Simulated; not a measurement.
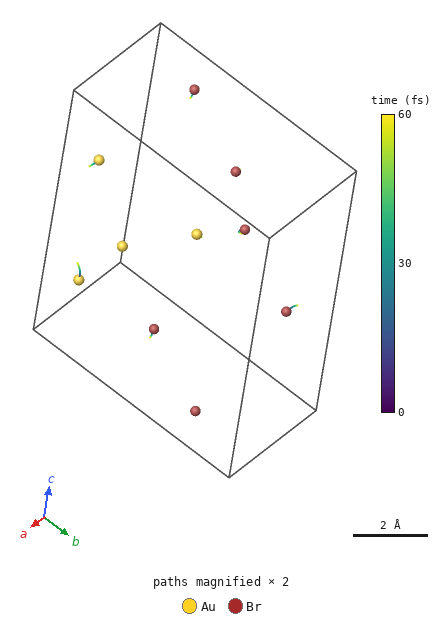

First-principles dynamics of an 8-atom cell of AuBr (built on the measured structure type), 60 fs long. Lines trace each atom's path, coloured by time; spheres stand at the starting positions. The excursions are magnified 2 times. Seen slightly off an axis in the simulation cell.

These are results of DFT, PBE, plane waves, PAW, not measurements. Run with plane-wave cutoff 420 eV; k-point mesh 4 × 4 × 4; Fermi-Dirac smearing 0.069 eV; Nosé-Hoover thermostat (NVT); set temperature 800 K; time step 2 fs.

The input:
```yaml
crystal:
  lattice:
    - [-3.4729618862, 3.4729618862, 4.5736245564]
    - [3.4729618862, -3.4729618862, 4.5736245564]
    - [3.4729618862, 3.4729618862, -4.5736245564]
  atoms:
    - { symbol: Au, position: [0.875, 0.125, 0.75] }
    - { symbol: Au, position: [0.875, 0.625, 0.75] }
    - { symbol: Au, position: [0.375, 0.125, 0.25] }
    - { symbol: Au, position: [0.875, 0.125, 0.25] }
    - { symbol: Br, position: [0.3097393112, 0.3097393112, 0.0] }
    - { symbol: Br, position: [0.0597393112, 0.5597393112, 0.5] }
    - { symbol: Br, position: [0.4402606888, 0.9402606888, 0.5] }
    - { symbol: Br, position: [0.6902606888, 0.6902606888, 0.0] }
kpoints:
  mp_grid: { grid: [4, 4, 4] }
hamiltonian:
  xc: pbe
scf:
  occupations: { method: fermi_dirac, width: 0.069 }
md:
  ensemble: nvt_nose_hoover
  temperature: 800
  timestep: 2.0
  n_steps: 30
  initial_velocities: maxwell_boltzmann
  seed: 2625
```

Run as
```bash
dft run input.yaml --threads 4 --pin off --max-ram 4608MiB --backend cpu --events-out ev --progress --plain --runs-dir out
```

How do the atoms move?

Root-mean-square distances from the starting positions over the second half, with the common drift of all atoms taken out: Au 0.16 Å, Br 0.11 Å. The run lasts only 60 fs, too short to tell vibration from diffusion. Over the second half the temperature averages 598 K (spread ±17 K). The potential energy in the second half lies on average 24.4 meV per atom above the first frame. The conserved quantity stays between −0.0005 and 0.036 meV per atom of its start. A straight-line fit has a slope that amounts to +0.021 meV per atom over 60 fs (under 0.1 % of the mean kinetic energy), and the ripple about it is 0.1 % of the kinetic energy's fluctuation. With a drift under 2 % and a ripple under 7 %, the integration is accurate.

Run time: the PBE dynamics run behind this (8 atoms in its input) took 5.5 min on 4 threads of Arm Neoverse N1, with a peak memory of 1 GiB. The host was shared with other jobs. The program was a development build.
